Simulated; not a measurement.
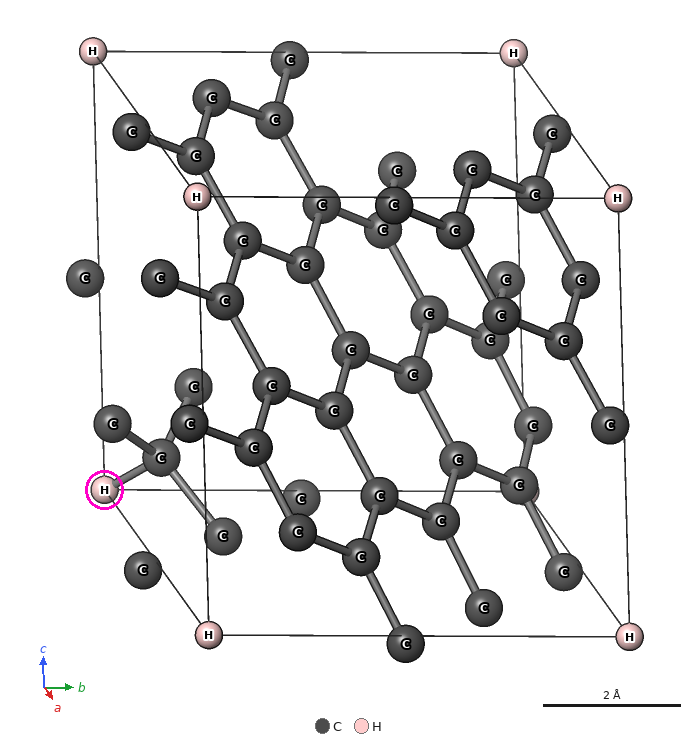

Structure drawing (ball-and-stick), viewed slightly off an axis. The lines enclose the simulation cell; boundary atoms appear with their images.

Edges and angles: a = 6.613 Å, b = 6.619 Å, c = 6.619 Å, α = 96.28°, β = 96.34°, γ = 96.34°.

The composition is HC32.

### Describe the bonded network.

The contacts within bonding distance build HC32 layers parallel to (111).

### Look at the ringed atom: what is it and what does it bond to?

It is the only hydrogen atom in the cell, bonded to one C at about 1.1 Å.

The structure was taken from a structure listed in the Materials Project, repeated into a supercell with a point defect put in. Later steps of the study changed the cell or its atoms. The atoms were relaxed in a fixed cell with the program, DFT PBE+D3(BJ), scalar-relativistic, plane waves, PAW.

The PBE+D3(BJ) relaxation behind this (33 atoms in its input) took 1.7 min on 4 threads of Arm Neoverse V2, with a peak memory of 0.81 GiB. The host was shared, and the program was a development build.
